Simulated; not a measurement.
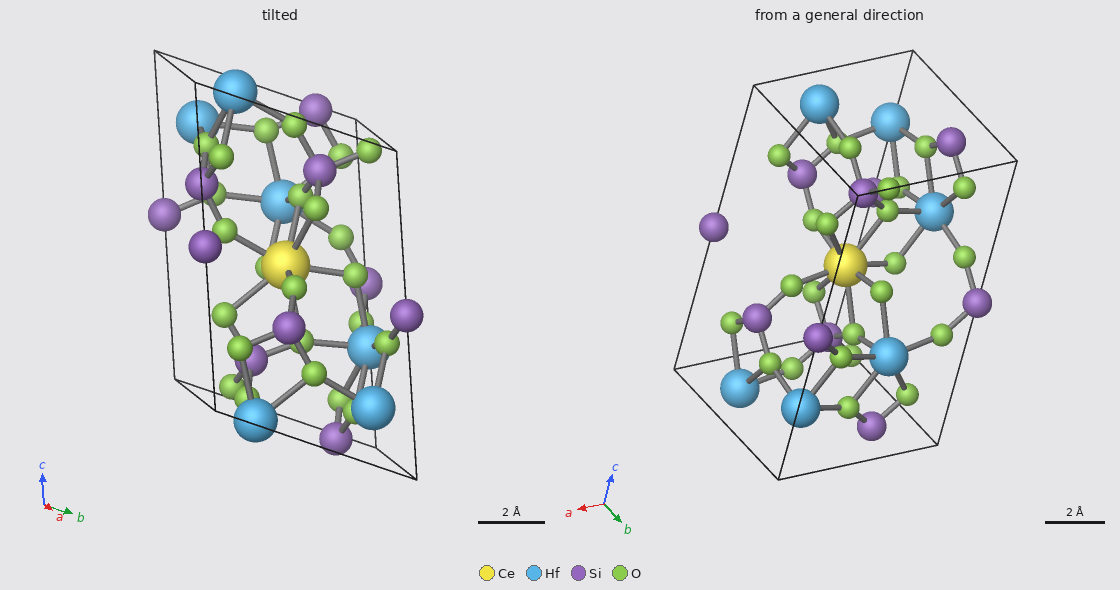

The crystal in a ball-and-stick representation, seen slightly off an axis and from a general direction. One supercell is framed, with atoms on its boundary repeated. The host is HfSiO₄, in a cell of 36 sites, and the cell is neutral.

Name the defect and give its surroundings.

Cerium on a hafnium site (a substitutional impurity). It is bonded to eight O at about 2.2 to 2.4 Å. Some metal-metal contacts may not be counted.

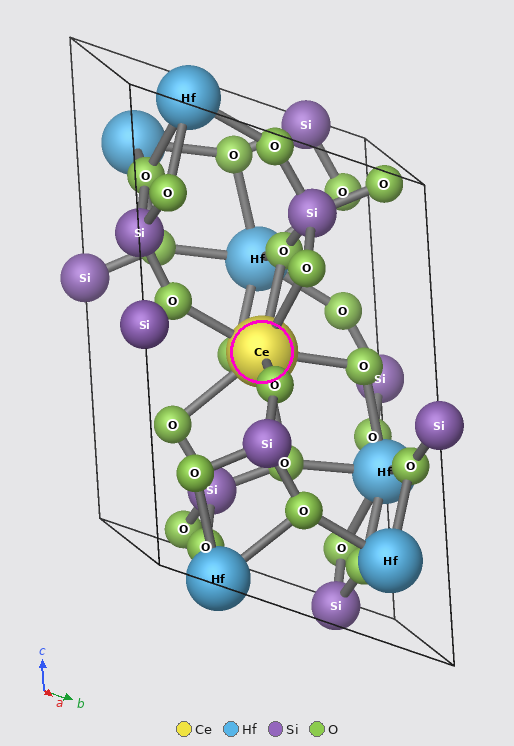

The same cell with a ring at the defect's site.

The atoms were relaxed in the host's cell with DFT PBE+U, scalar-relativistic, plane waves, PAW.

The PBE+U relaxation behind this (36 atoms in its input) needed 29 s (wall time) on 8 threads of Arm Neoverse V1, with a peak memory of 1.8 GiB. The machine was shared, and the program was a development build.
